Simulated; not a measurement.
# Field-gradient calculation of BaF2

BaF2 (Fm-3m, 3 atoms in the cell), computed with DFT, PBE, plane-wave PAW, default files, scalar-relativistic, no spin polarisation.

The structure derives from an entry of the Crystallography Open Database. Figures and captions count atoms from 1; the log counts them from 0 in places.

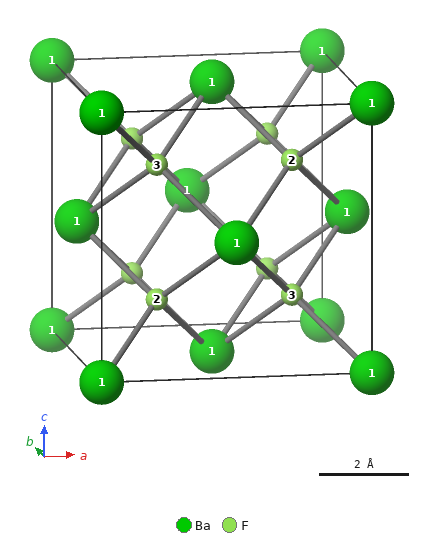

Fig. 1: The input geometry (ball-and-stick view of the cell 4 times as large as that of the calculation, set on its symmetry axes, seen slightly off an axis; atoms are numbered from 1 in the order of the input). Near neighbours in the crystal (not all of them lie inside the picture): Ba has 8 F at 2.68 Å; F has 4 Ba at 2.68 Å.

### Key numbers

| quantity | value |
| --- | --- |
| outcome | converged |
| space group (tolerance 0.01 Å) | Fm-3m (225) |
| electrons treated | 24 |
| free energy | −7572.4044 eV |
| Fermi energy | 6.576 eV |
| gap on the k-point mesh | 6.85 eV |
| pressure | 1.27 GPa |
| field gradient V_zz (10²¹ V/m²) | zero at all sites |
| largest force (length of the vector) | under 0.001 eV/Å |
| hardware | 1 thread of Arm Neoverse V1, 112 GiB of memory available, shared host |
| wall time | 3.7 s |
| peak memory | 0.35 GiB |

### Remarks

Warnings of the run: the field gradients leave out spin–orbit coupling.

### Input
```yaml
crystal:
  lattice:
    - [0.0, 3.10005, 3.10005]
    - [3.10005, 0.0, 3.10005]
    - [3.10005, 3.10005, 0.0]
  atoms:
    - { symbol: Ba, position: [0.0, 0.0, 0.0] }
    - { symbol: F, position: [0.25, 0.25, 0.25] }
    - { symbol: F, position: [0.75, 0.75, 0.75] }
kpoints:
  mp_grid: { grid: [7, 7, 7] }
scf:
  occupations: { method: fermi_dirac, width: 0.02 }
hamiltonian:
  xc: pbe
  pseudopotentials: { kind: paw }
output:
  forces: true
  stress: true
  populations: true
  efg: { quadrupole_moments_barn: { Ba: 0.236 }, contact_densities: true }
```

Launched with:
```bash
dft run input.yaml --threads 1 --pin off --max-ram 3072MiB --backend cpu --events-out ev --progress --plain --runs-dir out
```

### Output
```
Ba: output.efg is read without spin–orbit coupling, which moves field gradients at and beside such atoms by some per cent and up to a factor of two; PAW files take it under magnetization.noncollinear and magnetization.spin_orbit
Engine: dft, aarch64-unknown-linux-gnu
Pseudopotentials: kind: paw
Pseudopotential: Ba, paw, valence charge 10, recommended cutoff 420 eV (normal), Ba.paw
Pseudopotential: F, paw, valence charge 7, recommended cutoff 420 eV (normal), F.paw
Functional definition: PBE
  parameter kappa = 0.804
  parameter beta = 0.06672455060314922
  exchange = pbe_x(kappa = kappa, mu = beta*pi^2/3)
  correlation = pbe_c(beta = beta)
Crystal: 3 atoms, lattice volume = 59.585 Å³
Basis set: ecut = 420 eV, 1211 PW (Γ), exchange–correlation on 60×60×60 points (8 copies of the dense FFT grid, shifted against one another)
Bands: 16, of which v1, the nominal top of the filled ones, is band 12 counted from 1 (11 counted from 0)
Symmetry: 48 space group operations
Space group: Fm-3m (ITA 225), of the structure as read, at distance tolerance 3.9e-5 Å
k-points: 20 of 343
Non-local potential: Ba, projectors of the file, l = 0: 3, l = 1: 2, l = 2: 2, l = 3: 2
Non-local potential: F, projectors of the file, l = 0: 2, l = 1: 2, l = 2: 1
PAW form: soft (Blöchl's): semilocal exchange-correlation on the pseudo side does not see the compensation charge
PAW one-centre angular grid: Ba, 194 points (default); XC on 64 Gauss nodes
PAW one-centre angular grid: F, 110 points (default); XC on 64 Gauss nodes
Initial density: superposition of atomic densities (neutral atoms: chi_scale 0, normalization atom), corrected by the library's trained network
Initial wavefunctions: pseudopotential atomic-orbital guess
Functional: x = pbe(κ = 0.804, μ = 0.2195149727645171), c = pbe(β = 0.06672455060314922)
SCF iter   1: F=—  HF=-7572.403672 eV  |F-HF|=—  |Δ(HF+E_count)|=         —  Δρ=6.43e-4  dr2=2.07e-4  ethr=1.77e-3  ⟨swp⟩=8.1  Hψ=2280  notcnv=0
preconditioner: auto → none  [insulator: Δε(μ)=6.844 eV  Ē_g=16.740 eV  σ=0.020 eV  W_gap=1.00  n_scr=14 (ndim 8)  ℏωp=23.6 eV  f_vac=0.138  D(μ)=0.00/eV (n_scr^D=0)  ε∞_Penn≈3.0]
SCF iter   2: F=—  HF=-7572.404282 eV  |F-HF|=—  |Δ(HF+E_count)|=   6.10e-4  Δρ=9.42e-4  dr2=3.58e-4  ethr=8.61e-7  ⟨swp⟩=2.2  Hψ=804  notcnv=0
SCF iter   3: F=—  HF=-7572.404240 eV  |F-HF|=—  |Δ(HF+E_count)|=   4.21e-5  Δρ=2.50e-4  dr2=2.55e-5  ethr=8.61e-7  ⟨swp⟩=2.0  Hψ=439  notcnv=0
SCF iter   4: F=—  HF=-7572.404408 eV  |F-HF|=—  |Δ(HF+E_count)|=   1.69e-4  Δρ=1.47e-4  dr2=1.11e-5  ethr=1.06e-7  ⟨swp⟩=2.5  Hψ=589  notcnv=0
SCF iter   5: F=—  HF=-7572.404407 eV  |F-HF|=—  |Δ(HF+E_count)|=   1.44e-6  Δρ=6.27e-5  dr2=1.88e-6  ethr=4.64e-8  ⟨swp⟩=2.6  Hψ=427  notcnv=0
SCF iter   6: F=—  HF=-7572.404407 eV  |F-HF|=—  |Δ(HF+E_count)|=   3.28e-7  Δρ=2.47e-5  dr2=3.15e-7  ethr=7.82e-9  ⟨swp⟩=2.4  Hψ=412  notcnv=0
SCF iter   7: F=-7572.404407 eV  HF=-7572.404407 eV  |F-HF|=1.98e-8  |Δ(HF+E_count)|=   7.74e-8  Δρ=6.50e-6  dr2=2.22e-8  ethr=4.17e-10  ⟨swp⟩=5.9  Hψ=1639  notcnv=0
SCF 1 converged in 7 iterations: F = -7572.404407 eV  dr2 = 2.22e-8
  greatest PAW one-centre occupation: 0.955 electrons in one spin orbital (limit 2), on the Ba atom at site 0 (counted from 0), in its partial waves of l = 0
SCF converged after 7 iterations
Free energy (F): -7572.404407 eV
Harris-Foulkes:  -7572.404407 eV  (|F-HF|=1.98e-8)
Internal energy: -7572.404407 eV  (E = F + TS)
E sigma→0 (E₀):  -7572.404407 eV
Fermi energy:    6.575741 eV
--- Per-component energies (eV) ---
  E_band       = -101.601185
  E_kinetic    = 583.811788
  E_local      = -1550.070263  (includes V_loc(G=0)·N_el)
  E_nonlocal   = 203.537061
  E_hartree    = 585.980276
  E_xc         = -330.124741
  E_vxc        = -343.235917  (∫ρ·V_xc dr)
  E_paw        = -5626.601655  (= ΣΔE_a)
  E_vpaw       = -167.602414  (= ΣTr[D̂ρ^β])
  E_aug_tail   = 0.004137  (compensation charges beyond the density's cutoff)
  E_ewald      = -1438.941011
  E_smearing   = -0.000000  (= −TS)
  E_closure    = 0.000000  (closes the sum)
  Σ components = -7572.404407   (vs F -7572.404407, Δ=0.00e0)
--- Forces (eV/Å), atoms counted from 1 ---
  atom   1  Ba    -0.00000000     0.00000000     0.00000000
  atom   2  F     -0.00000000     0.00000000     0.00000000
  atom   3  F      0.00000000     0.00000000    -0.00000000
  max |Σ_I F_I| component: 4.63e-18 eV/Å
--- Stress (GPa, compression-positive) ---
        1.271580       0.000000      -0.000000
        0.000000       1.271580       0.000000
       -0.000000      -0.000000       1.271580
  P = ⅓ Tr σ = 1.2716 GPa (12.716 kbar)
--- PAW observables at the nuclei: V_zz in 10²¹ V/m², potentials from the cell's mean, atoms counted from 1 ---
  atom   1  Ba V_zz =    -0.000000   η = 0.0000   by run symmetry: forbidden   C_q = -0.0000 MHz
            electrostatic potential = -9622.346645 V   contact ρ = 2065454.812444 e/Å³
  atom   2  F  V_zz =    +0.000000   η = 0.0000   by run symmetry: forbidden
            electrostatic potential = -739.594301 V   contact ρ = 3127.237052 e/Å³
  atom   3  F  V_zz =    +0.000000   η = 0.0000   by run symmetry: forbidden
            electrostatic potential = -739.594301 V   contact ρ = 3127.237052 e/Å³
--- Band table (eV; the first three rows and the last of 20) ---
  k-point 0: bands = ["-19.8485", "-15.8024", "-15.7356", "-4.6842", "-4.6842", "-4.6842", "1.6532", "1.6532", "1.6532", "3.0331", "3.0331", "3.0331", "9.9594", "12.3997", "12.3997", "14.5874"]
  k-point 1: bands = ["-19.8098", "-15.8221", "-15.7833", "-4.7213", "-4.7158", "-4.7158", "1.7370", "1.7370", "1.8598", "2.9008", "3.0084", "3.0084", "10.4090", "12.3777", "12.3777", "14.3262"]
  k-point 2: bands = ["-19.7188", "-15.9210", "-15.8405", "-4.7948", "-4.7845", "-4.7845", "1.9138", "1.9138", "2.3242", "2.6583", "2.9667", "2.9667", "11.3474", "12.3632", "12.3632", "13.7518"]
  k-point 19: bands = ["-19.5579", "-16.0324", "-15.9958", "-5.0718", "-4.8696", "-4.7484", "1.9374", "2.5174", "2.6315", "2.7885", "2.8965", "2.9499", "10.7540", "12.8391", "12.9509", "13.3638"]
--- Löwdin populations: 3 sites ---
  site symbol       q [e]
     0     Ba      8.2028
     1      F      7.7876
     2      F      7.7876
  spilling = 0.009254 (of n_electrons = 24.000000)
```

### File populations.tsv
```
# site	symbol	l	j	q
# orbitals = lowdin
# n_electrons = 24.000000
# spilling = 0.009254
0	Ba	0_5S	-	1.964493
0	Ba	0_6S	-	0.268379
0	Ba	1_5P	-	5.969887
1	F	0_2S	-	1.948309
1	F	1_2P	-	5.839265
2	F	0_2S	-	1.948309
2	F	1_2P	-	5.839265
```
